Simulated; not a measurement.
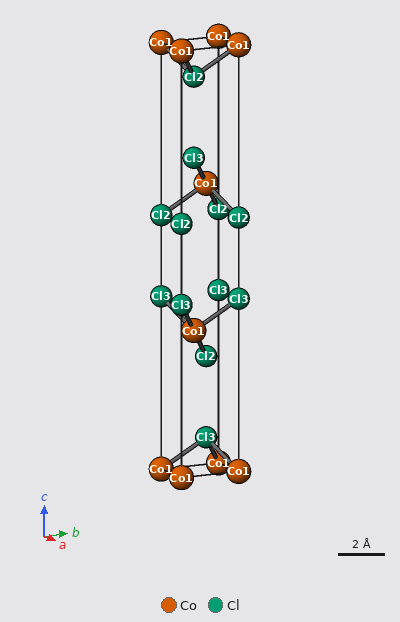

Fig. 1: The structure as given in the input (ball-and-stick view of the cell 3 times as large as that of the calculation, set on its symmetry axes, seen slightly off an axis; atoms are numbered from 1 in the order of the input). Near neighbours in the crystal (not all of them lie inside the picture): Co has 6 Cl at 2.42 Å; Cl has 3 Co at 2.42 Å.

## Geometry relaxation of CoCl2 (part 1 of 2)

- system: CoCl2 (3 atoms in the cell)
- method: DFT LDA, scalar-relativistic, plane waves, PAW, spin-polarised

The structure derives from an entry of the Crystallography Open Database. It belongs to a series of runs on one base structure; here: relaxed again under DFT LDA, scalar-relativistic, plane waves, PAW. Figures and captions count atoms from 1; the log counts them from 0 in places.

## The program's output
```
basis.fft_grid_basis auto: the FFT boxes are laid along the combinations [[1, 0, -1], [0, 1, -1], [0, 0, 1]] of the cell's own vectors, 3.495, 3.495 and 6.546 Å long. The dense box has 24×24×45 points. Along the cell's own vectors, as sized, it would have 45×45×45, 3.52 times as many. Of the 12 symmetry operations that the crystal satisfies within crystal.symmetry.tolerance (time reversal apart; of a slab, those that keep its plane) the dense box along the cell's own vectors carries 12, and the one as laid loses 8 of those. basis.fft_grid_basis: typed keeps the cell's own vectors: state it where this run's energies or levels are differenced outside the engine with another run's, or held beside a run that keeps those vectors.
Engine: dft, aarch64-unknown-linux-gnu
Pseudopotentials: kind: paw
Pseudopotential: Co, paw, valence charge 17, recommended cutoff 420 eV (normal), Co.paw
Pseudopotential: Cl, paw, valence charge 7, recommended cutoff 420 eV (normal), Cl.paw
Functional definition: SPW92
  exchange = slater_x
  correlation = pw_c
Crystal: 3 atoms, lattice volume = 65.875 Å³
Basis set: ecut = 420 eV, 1269 PW (Γ), FFT grids on a1−a3, a2−a3, a3
Bands: 22, of which v1, the nominal top of the filled ones, is band 16 counted from 1 (15 counted from 0)
Symmetry: 12 space group operations
Space group: R-3m (ITA 166), of the structure as read, at distance tolerance 4.0e-5 Å
Magnetic group: BNS 166.97 (UNI 1327), of the structure as read, at distance tolerance 4.0e-5 Å
k-points: 189 of 1728
Non-local potential: Co, projectors of the file, l = 0: 3, l = 1: 2, l = 2: 3, l = 3: 1
Non-local potential: Cl, projectors of the file, l = 0: 2, l = 1: 2, l = 2: 2
PAW form: soft (Blöchl's): semilocal exchange-correlation on the pseudo side does not see the compensation charge
PAW frozen core: Co, regenerated for the run's functional, and the local potential with it (the file was generated under x = pbe(κ = 0.804, μ = 0.2195149727645171), c = pbe(β = 0.06672455060314922))
PAW frozen core: Cl, regenerated for the run's functional, and the local potential with it (the file was generated under x = pbe(κ = 0.804, μ = 0.2195149727645171), c = pbe(β = 0.06672455060314922))
PAW one-centre angular grid: Co, 590 points (default); XC on 64 Gauss nodes
PAW one-centre angular grid: Cl, 110 points (default); XC on 64 Gauss nodes
Initial density: superposition of atomic densities (chi_scale 0.1, normalization cell, long waves kept (reshape's long-wave potential 0.31 eV rms))
Starting moments: Σ|m| = 3.15 μB on 3 of 3 sites
Initial wavefunctions: pseudopotential atomic-orbital guess
Functional: x = slater, c = lda
SCF iter   1: F=—  HF=-7153.372077 eV  |F-HF|=—  |Δ(HF+E_count)|=         —  Δρ=1.29e-1 (↑6.33e-2 ↓1.29e-1)  dr2=2.64e1  dr2_m=7.44e-1  M=2.383 μB ∫|m|=2.383 μB  β_m=0.30  ethr=3.10e-3  ⟨swp⟩=6.2  Hψ=40177  notcnv=0
Mixer restart at iter 1: flushing history
preconditioner: auto → none  [metal: Δε(μ)=0.002 eV  Ē_g=11.258 eV  σ=0.020 eV  W_gap=0.04  n_scr=16 (ndim 8)  ℏωp=21.9 eV  f_vac=0.154  D(μ)=11.13/eV (n_scr^D=178)  sad-step TF]
SCF iter   2: F=—  HF=-7152.950233 eV  |F-HF|=—  |Δ(HF+E_count)|=   4.22e-1  Δρ=4.33e-2 (↑2.12e-2 ↓4.33e-2)  dr2=6.48e0  dr2_m=1.18e-1  M=2.694 μB ∫|m|=2.696 μB  β_m=0.37  ethr=3.10e-3  ⟨swp⟩=3.0  Hψ=20573  notcnv=0  defer=727
preconditioner: auto → Kerker (q_TF=auto, 2.406 Å⁻¹)  [metal: Δε(μ)=0.002 eV  Ē_g=11.081 eV  σ=0.020 eV  W_gap=0.06  n_scr=16 (ndim 8)  ℏωp=21.9 eV  f_vac=0.144  D(μ)=7.73/eV (n_scr^D=110)]
spin=Collinear: Kerker preconditioning applied to the charge; magnetization (m = ρ↑ − ρ↓) channel mixes plain (no charge-response kernel on spin).
SCF iter   3: F=—  HF=-7152.422114 eV  |F-HF|=—  |Δ(HF+E_count)|=   5.28e-1  Δρ=1.95e-2 (↑1.41e-2 ↓1.95e-2)  dr2=2.18e0  dr2_m=2.03e-2  M=2.766 μB ∫|m|=2.771 μB  β_m=0.53  ethr=3.10e-3  ⟨swp⟩=3.2  Hψ=15571  notcnv=0  defer=733
SCF iter   4: F=—  HF=-7151.975097 eV  |F-HF|=—  |Δ(HF+E_count)|=   4.47e-1  Δρ=2.29e-2 (↑8.17e-3 ↓2.29e-2)  dr2=4.59e-1  dr2_m=5.22e-2  M=2.912 μB ∫|m|=2.923 μB  β_m=0.77  ethr=3.10e-3  ⟨swp⟩=3.0  Hψ=15535  notcnv=0  defer=720
SCF iter   5: F=—  HF=-7152.161718 eV  |F-HF|=—  |Δ(HF+E_count)|=   1.87e-1  Δρ=5.28e-3 (↑4.33e-3 ↓5.28e-3)  dr2=6.29e-2  dr2_m=1.13e-2  M=3.000 μB ∫|m|=3.011 μB  β_m=0.88  ethr=1.48e-3  ⟨swp⟩=3.3  Hψ=18284  notcnv=0  defer=685
SCF iter   6: F=—  HF=-7152.156621 eV  |F-HF|=—  |Δ(HF+E_count)|=         —  Δρ=1.40e-3 (↑1.06e-3 ↓1.40e-3)  dr2=1.30e-2  dr2_m=2.14e-4  M=3.000 μB ∫|m|=3.014 μB  β_m=0.88  ethr=2.03e-4  ⟨swp⟩=2.2  Hψ=13224  notcnv=0  defer=685
Mixer restart at iter 6: flushing history
SCF iter   7: F=—  HF=-7152.157086 eV  |F-HF|=—  |Δ(HF+E_count)|=   4.64e-4  Δρ=7.18e-4 (↑7.04e-4 ↓7.18e-4)  dr2=7.63e-3  dr2_m=1.27e-5  M=3.000 μB ∫|m|=3.013 μB  β_m=0.76  ethr=4.21e-5  ⟨swp⟩=1.9  Hψ=9149  notcnv=0  defer=685
SCF iter   8: F=—  HF=-7152.157051 eV  |F-HF|=—  |Δ(HF+E_count)|=   3.50e-5  Δρ=5.15e-4 (↑5.15e-4 ↓4.00e-4)  dr2=1.86e-3  dr2_m=8.49e-6  M=3.000 μB ∫|m|=3.013 μB  β_m=0.87  ethr=2.46e-5  ⟨swp⟩=2.8  Hψ=12937  notcnv=0  defer=685
SCF iter   9: F=—  HF=-7152.157098 eV  |F-HF|=—  |Δ(HF+E_count)|=   4.71e-5  Δρ=1.21e-3 (↑7.40e-4 ↓1.21e-3)  dr2=1.31e-3  dr2_m=4.50e-5  M=3.000 μB ∫|m|=3.014 μB  β_m=0.68  ethr=6.00e-6  ⟨swp⟩=2.4  Hψ=14709  notcnv=0  defer=685
SCF iter  10: F=—  HF=-7152.156920 eV  |F-HF|=—  |Δ(HF+E_count)|=   1.78e-4  Δρ=2.65e-4 (↑5.06e-5 ↓2.65e-4)  dr2=5.40e-5  dr2_m=1.10e-5  M=3.000 μB ∫|m|=3.013 μB  β_m=0.84  ethr=4.24e-6  ⟨swp⟩=2.3  Hψ=13425  notcnv=0  defer=685
SCF iter  11: F=—  HF=-7152.156918 eV  |F-HF|=—  |Δ(HF+E_count)|=   1.41e-6  Δρ=5.86e-5 (↑3.53e-5 ↓5.86e-5)  dr2=2.18e-6  dr2_m=2.44e-7  M=3.000 μB ∫|m|=3.013 μB  β_m=0.92  ethr=1.74e-7  ⟨swp⟩=2.1  Hψ=12987  notcnv=0  defer=685
SCF iter  12: F=—  HF=-7152.156921 eV  |F-HF|=—  |Δ(HF+E_count)|=   3.11e-6  Δρ=2.65e-5 (↑1.67e-5 ↓2.65e-5)  dr2=6.04e-7  dr2_m=3.39e-8  M=3.000 μB ∫|m|=3.013 μB  β_m=0.96  ethr=7.04e-9  ⟨swp⟩=2.2  Hψ=13378  notcnv=0  defer=685
SCF iter  13: F=—  HF=-7152.156921 eV  |F-HF|=—  |Δ(HF+E_count)|=   1.40e-8  Δρ=5.83e-6 (↑1.31e-6 ↓5.83e-6)  dr2=2.58e-8  dr2_m=4.48e-9  M=3.000 μB ∫|m|=3.013 μB  β_m=0.98  ethr=1.95e-9  ⟨swp⟩=2.3  Hψ=13069  notcnv=0  defer=685
SCF iter  14: F=-7152.156921 eV  HF=-7152.156921 eV  |F-HF|=5.24e-9  |Δ(HF+E_count)|=   5.15e-9  Δρ=2.62e-6 (↑1.02e-6 ↓2.62e-6)  dr2=7.90e-9  dr2_m=4.58e-10  M=3.000 μB ∫|m|=3.013 μB  ethr=8.33e-11  ⟨swp⟩=8.7  Hψ=38620  notcnv=0
SCF 1 converged in 14 iterations: F = -7152.156921 eV  dr2 = 7.90e-9
  greatest PAW one-centre occupation: 1.004 electrons in one spin orbital (limit 2), on the Co atom at site 0 (counted from 0), in its partial waves of l = 1
relax step   1: F+E_penalty+E_count = -7152.15692136 eV  Δ(F+E_penalty+E_count) = +0.000e0 eV  max|allowed force component| = 5.485e-1 eV/Å  Δτ_max = 0.0000 Å  P = -5.259 GPa  Ω = 65.875 Å³  (14 SCF iters, dr2 threshold 1.00e-7 eV, accepted)
Crystal: 3 atoms, lattice volume = 61.748 Å³
Basis set: ecut = 420 eV, 1221 PW (Γ), FFT grids on a1−a3, a2−a3, a3
Initial density: handed on by an earlier stage of this run
Starting moments: Σ|m| = 3.15 μB on 3 of 3 sites; this step starts from the density that it was given
Initial wavefunctions: those handed on with the density
iter 1 solved again at ethr=2.70e-4 eV; its pass at ethr=3.10e-3 eV (dr2=8.37e-2 eV) is discarded
SCF iter   1: F=—  HF=-7152.258107 eV  |F-HF|=—  |Δ(HF+E_count)|=         —  Δρ=5.20e-3 (↑2.55e-3 ↓5.20e-3)  dr2=8.24e-2  dr2_m=1.80e-3  M=3.000 μB ∫|m|=3.011 μB  β_m=0.30  ethr=2.70e-4  ⟨swp⟩=1.0  Hψ=46967  notcnv=0
preconditioner: auto → none  [metal: Δε(μ)=0.001 eV  Ē_g=11.346 eV  σ=0.020 eV  W_gap=0.04  n_scr=16 (ndim 8)  ℏωp=22.7 eV  f_vac=0.154  D(μ)=8.01/eV (n_scr^D=122)]
SCF iter   2: F=—  HF=-7152.253520 eV  |F-HF|=—  |Δ(HF+E_count)|=   4.59e-3  Δρ=3.45e-3 (↑2.67e-3 ↓3.45e-3)  dr2=9.33e-3  dr2_m=4.61e-4  M=3.000 μB ∫|m|=3.014 μB  β_m=0.28  ethr=2.66e-4  ⟨swp⟩=3.0  Hψ=15179  notcnv=0
SCF iter   3: F=—  HF=-7152.251078 eV  |F-HF|=—  |Δ(HF+E_count)|=   2.44e-3  Δρ=1.38e-3 (↑7.93e-4 ↓1.38e-3)  dr2=1.31e-3  dr2_m=2.84e-4  M=3.000 μB ∫|m|=3.014 μB  β_m=0.37  ethr=3.01e-5  ⟨swp⟩=2.0  Hψ=14693  notcnv=0  defer=650
SCF iter   4: F=—  HF=-7152.252269 eV  |F-HF|=—  |Δ(HF+E_count)|=   1.19e-3  Δρ=7.16e-4 (↑4.31e-4 ↓7.16e-4)  dr2=2.00e-4  dr2_m=8.12e-5  M=3.000 μB ∫|m|=3.014 μB  β_m=0.46  ethr=4.24e-6  ⟨swp⟩=2.3  Hψ=12501  notcnv=0  defer=650
SCF iter   5: F=—  HF=-7152.252785 eV  |F-HF|=—  |Δ(HF+E_count)|=   5.16e-4  Δρ=1.73e-4 (↑9.72e-5 ↓1.73e-4)  dr2=7.31e-6  dr2_m=6.10e-6  M=3.000 μB ∫|m|=3.015 μB  β_m=0.66  ethr=6.44e-7  ⟨swp⟩=2.0  Hψ=13201  notcnv=0  defer=651
SCF iter   6: F=—  HF=-7152.252818 eV  |F-HF|=—  |Δ(HF+E_count)|=   3.22e-5  Δρ=4.14e-5 (↑1.52e-5 ↓4.14e-5)  dr2=4.40e-7  dr2_m=2.93e-7  M=3.000 μB ∫|m|=3.015 μB  β_m=0.76  ethr=2.36e-8  ⟨swp⟩=2.0  Hψ=13527  notcnv=0  defer=651
SCF iter   7: F=—  HF=-7152.252818 eV  |F-HF|=—  |Δ(HF+E_count)|=   1.15e-7  Δρ=1.43e-5 (↑5.42e-6 ↓1.43e-5)  dr2=1.68e-7  dr2_m=2.30e-8  M=3.000 μB ∫|m|=3.015 μB  β_m=0.77  ethr=1.42e-9  ⟨swp⟩=2.0  Hψ=13273  notcnv=0  defer=651
SCF iter   8: F=-7152.252818 eV  HF=-7152.252818 eV  |F-HF|=2.82e-9  |Δ(HF+E_count)|=   3.79e-8  Δρ=3.56e-6 (↑1.56e-6 ↓3.56e-6)  dr2=4.19e-9  dr2_m=2.18e-9  M=3.000 μB ∫|m|=3.015 μB  ethr=5.44e-10  ⟨swp⟩=5.3  Hψ=35315  notcnv=0
SCF 2 converged in 8 iterations: F = -7152.252818 eV  dr2 = 4.19e-9
relax step   2: F+E_penalty+E_count = -7152.25281780 eV  Δ(F+E_penalty+E_count) = -9.590e-2 eV  max|allowed force component| = 2.429e-1 eV/Å  Δτ_max = 0.0148 Å  P = -2.208 GPa  Ω = 61.748 Å³  energy of the carried Pulay correction = +1.128e-3 eV  (8 SCF iters, dr2 threshold 3.00e-7 eV, accepted)
Crystal: 3 atoms, lattice volume = 59.485 Å³
Basis set: ecut = 420 eV, 1197 PW (Γ), FFT grids on a1−a3, a2−a3, a3
iter 1 solved again at ethr=8.17e-5 eV; its pass at ethr=3.10e-3 eV (dr2=2.53e-2 eV) is discarded
SCF iter   1: F=—  HF=-7152.266523 eV  |F-HF|=—  |Δ(HF+E_count)|=         —  Δρ=3.07e-3 (↑1.31e-3 ↓3.07e-3)  dr2=2.49e-2  dr2_m=7.12e-4  M=3.000 μB ∫|m|=3.013 μB  β_m=0.30  ethr=8.17e-5  ⟨swp⟩=1.2  Hψ=46648  notcnv=0
preconditioner: auto → none  [metal: Δε(μ)=0.002 eV  Ē_g=11.518 eV  σ=0.020 eV  W_gap=0.06  n_scr=16 (ndim 8)  ℏωp=23.1 eV  f_vac=0.151  D(μ)=6.76/eV (n_scr^D=98)]
SCF iter   2: F=—  HF=-7152.266896 eV  |F-HF|=—  |Δ(HF+E_count)|=   3.73e-4  Δρ=1.81e-3 (↑1.62e-3 ↓1.81e-3)  dr2=2.92e-3  dr2_m=1.19e-4  M=3.000 μB ∫|m|=3.014 μB  β_m=0.28  ethr=8.04e-5  ⟨swp⟩=3.0  Hψ=15270  notcnv=0
SCF iter   3: F=—  HF=-7152.266220 eV  |F-HF|=—  |Δ(HF+E_count)|=   6.75e-4  Δρ=7.65e-4 (↑5.00e-4 ↓7.65e-4)  dr2=5.19e-4  dr2_m=1.03e-4  M=3.000 μB ∫|m|=3.014 μB  β_m=0.36  ethr=9.43e-6  ⟨swp⟩=2.1  Hψ=14085  notcnv=0  defer=427
SCF iter   4: F=—  HF=-7152.267069 eV  |F-HF|=—  |Δ(HF+E_count)|=   8.49e-4  Δρ=3.66e-4 (↑3.05e-4 ↓3.66e-4)  dr2=8.45e-5  dr2_m=3.05e-5  M=3.000 μB ∫|m|=3.014 μB  β_m=0.44  ethr=1.67e-6  ⟨swp⟩=2.1  Hψ=11288  notcnv=0  defer=277
SCF iter   5: F=—  HF=-7152.267401 eV  |F-HF|=—  |Δ(HF+E_count)|=   3.32e-4  Δρ=9.73e-5 (↑8.44e-5 ↓9.73e-5)  dr2=1.71e-6  dr2_m=3.55e-6  M=3.000 μB ∫|m|=3.015 μB  β_m=0.66  ethr=2.73e-7  ⟨swp⟩=2.1  Hψ=13511  notcnv=0  defer=298
SCF iter   6: F=—  HF=-7152.267425 eV  |F-HF|=—  |Δ(HF+E_count)|=   2.36e-5  Δρ=2.36e-5 (↑9.86e-6 ↓2.36e-5)  dr2=2.04e-7  dr2_m=1.18e-7  M=3.000 μB ∫|m|=3.015 μB  β_m=0.72  ethr=5.51e-9  ⟨swp⟩=2.0  Hψ=12510  notcnv=0  defer=306
SCF iter   7: F=-7152.267425 eV  HF=-7152.267425 eV  |F-HF|=3.84e-8  |Δ(HF+E_count)|=   3.95e-8  Δρ=7.27e-6 (↑2.22e-6 ↓7.27e-6)  dr2=4.79e-8  dr2_m=5.90e-9  M=3.000 μB ∫|m|=3.015 μB  ethr=6.59e-10  ⟨swp⟩=4.9  Hψ=34725  notcnv=0
the search or the solves at the SCF's close seem to have found levels that the self-consistency loop had missed (the run counts 1). By its estimate they hold under 1e-12 electrons; where the run keeps them, the occupations were computed again with them
SCF 3 converged in 7 iterations: F = -7152.267425 eV  dr2 = 4.79e-8
relax step   3: F+E_penalty+E_count = -7152.26742505 eV  Δ(F+E_penalty+E_count) = -1.461e-2 eV  max|allowed force component| = 5.864e-2 eV/Å  Δτ_max = 0.0022 Å  P = +0.483 GPa  Ω = 59.485 Å³  energy of the carried Pulay correction = +1.778e-3 eV  (7 SCF iters, dr2 threshold 3.00e-7 eV, accepted)
Crystal: 3 atoms, lattice volume = 59.776 Å³
iter 1 solved again at ethr=3.44e-7 eV; its pass at ethr=3.10e-3 eV (dr2=1.07e-4 eV) is discarded
SCF iter   1: F=—  HF=-7152.267705 eV  |F-HF|=—  |Δ(HF+E_count)|=         —  Δρ=3.20e-4 (↑1.46e-4 ↓3.20e-4)  dr2=1.04e-4  dr2_m=1.26e-5  M=3.000 μB ∫|m|=3.015 μB  β_m=0.65  ethr=3.44e-7  ⟨swp⟩=3.0  Hψ=52595  notcnv=0
preconditioner: auto → none  [metal: Δε(μ)=0.003 eV  Ē_g=11.497 eV  σ=0.020 eV  W_gap=0.07  n_scr=2 (ndim 8)  ℏωp=23.0 eV  f_vac=0.152  D(μ)=6.80/eV (n_scr^D=98)]
SCF iter   2: F=—  HF=-7152.267877 eV  |F-HF|=—  |Δ(HF+E_count)|=   1.72e-4  Δρ=1.46e-4 (↑1.17e-4 ↓1.46e-4)  dr2=5.51e-5  dr2_m=1.68e-6  M=3.000 μB ∫|m|=3.015 μB  β_m=0.39  ethr=3.34e-7  ⟨swp⟩=2.0  Hψ=11845  notcnv=0
SCF iter   3: F=—  HF=-7152.267877 eV  |F-HF|=—  |Δ(HF+E_count)|=   3.46e-7  Δρ=8.33e-5 (↑4.39e-5 ↓8.33e-5)  dr2=5.86e-6  dr2_m=1.16e-6  M=3.000 μB ∫|m|=3.015 μB  β_m=0.57  ethr=1.78e-7  ⟨swp⟩=2.0  Hψ=11532  notcnv=0
SCF iter   4: F=—  HF=-7152.267947 eV  |F-HF|=—  |Δ(HF+E_count)|=   6.97e-5  Δρ=7.04e-5 (↑5.92e-5 ↓7.04e-5)  dr2=7.89e-7  dr2_m=2.12e-6  M=3.000 μB ∫|m|=3.015 μB  β_m=0.78  ethr=1.89e-8  ⟨swp⟩=2.3  Hψ=13652  notcnv=0
SCF iter   5: F=—  HF=-7152.267961 eV  |F-HF|=—  |Δ(HF+E_count)|=   1.45e-5  Δρ=9.33e-5 (↑4.87e-5 ↓9.33e-5)  dr2=8.30e-6  dr2_m=3.44e-7  M=3.000 μB ∫|m|=3.015 μB  β_m=0.33  ethr=2.55e-9  ⟨swp⟩=2.0  Hψ=14216  notcnv=0  recentre
SCF iter   6: F=—  HF=-7152.267961 eV  |F-HF|=—  |Δ(HF+E_count)|=   2.73e-7  Δρ=3.49e-5 (↑3.49e-5 ↓1.74e-5)  dr2=3.77e-7  dr2_m=2.23e-7  M=3.000 μB ∫|m|=3.015 μB  β_m=0.46  ethr=2.55e-9  ⟨swp⟩=2.3  Hψ=14491  notcnv=0
SCF iter   7: F=—  HF=-7152.267964 eV  |F-HF|=—  |Δ(HF+E_count)|=   3.01e-6  Δρ=3.88e-6 (↑3.88e-6 ↓3.35e-6)  dr2=9.71e-9  dr2_m=2.95e-9  M=3.000 μB ∫|m|=3.015 μB  β_m=0.73  ethr=1.22e-9  ⟨swp⟩=2.0  Hψ=12405  notcnv=0
SCF iter   8: F=-7152.267964 eV  HF=-7152.267964 eV  |F-HF|=1.02e-8  |Δ(HF+E_count)|=   2.20e-9  Δρ=4.33e-6 (↑2.49e-7 ↓4.33e-6)  dr2=1.20e-8  dr2_m=2.52e-9  M=3.000 μB ∫|m|=3.015 μB  ethr=3.13e-11  ⟨swp⟩=1.8  Hψ=22902  notcnv=0
SCF 4 converged in 8 iterations: F = -7152.267964 eV  dr2 = 1.20e-8
relax step   4: F+E_penalty+E_count = -7152.26796427 eV  Δ(F+E_penalty+E_count) = -5.392e-4 eV  max|allowed force component| = 5.937e-3 eV/Å  Δτ_max = 0.0032 Å  P = -0.035 GPa  Ω = 59.776 Å³  energy of the carried Pulay correction = +1.693e-3 eV  (8 SCF iters, dr2 threshold 3.00e-7 eV, accepted)
Crystal: 3 atoms, lattice volume = 59.767 Å³
iter 1 solved again at ethr=1.23e-9 eV; its pass at ethr=3.10e-3 eV (dr2=3.83e-7 eV) is discarded
```

Run time: the LDA cell relaxation behind this (3 atoms in its input) took 3.7 min (wall time) on one thread of Arm Neoverse V1. The command was `dft run input.yaml --threads 1 --pin off --max-ram 2560MiB --backend cpu --events-out ev --progress --plain --runs-dir out`. The host was shared, so the time is rough. The program was a development build.
